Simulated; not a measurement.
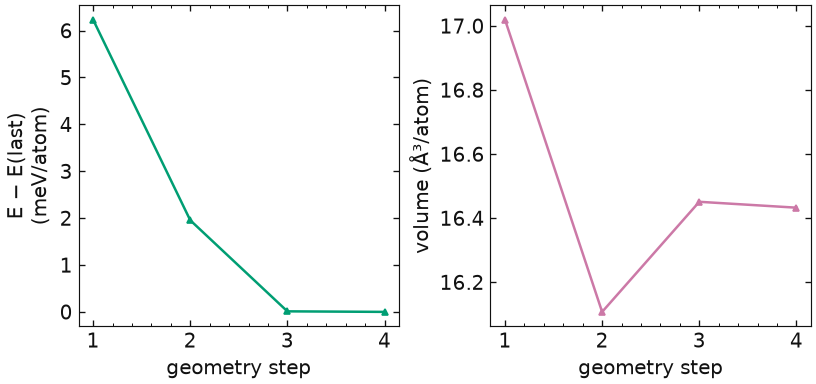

History of a geometry optimisation. Atoms and cell relax. A closing SCF on a freshly chosen basis isn't drawn.

The run: ScCu (Pm-3m, 2 atoms in the cell), by DFT PBE+D3(BJ), scalar-relativistic, plane waves, PAW; cutoff 420 eV, 18×18×18 k-mesh, Gaussian smearing of 0.1 eV.

Question: How did the optimisation end?

Answer: The optimisation met its thresholds at geometry 4, counting the start as the first. The energy fell by about 6.2 meV/atom from the first step to the last. All forces vanish by symmetry, so only the cell moves.

Question: What happens to the cell?

Answer: The volume shrinks from 17.02 to 16.43 Å³ per atom (−3.4 %), overshooting to 16.11 at step 2. The start was expanded.

Cost: the PBE+D3(BJ) cell relaxation behind this (2 atoms in its input) took 41 s of wall time on one thread of Arm Neoverse V2, with a peak memory of 0.43 GiB. The host was shared with other jobs. The program was a development build.
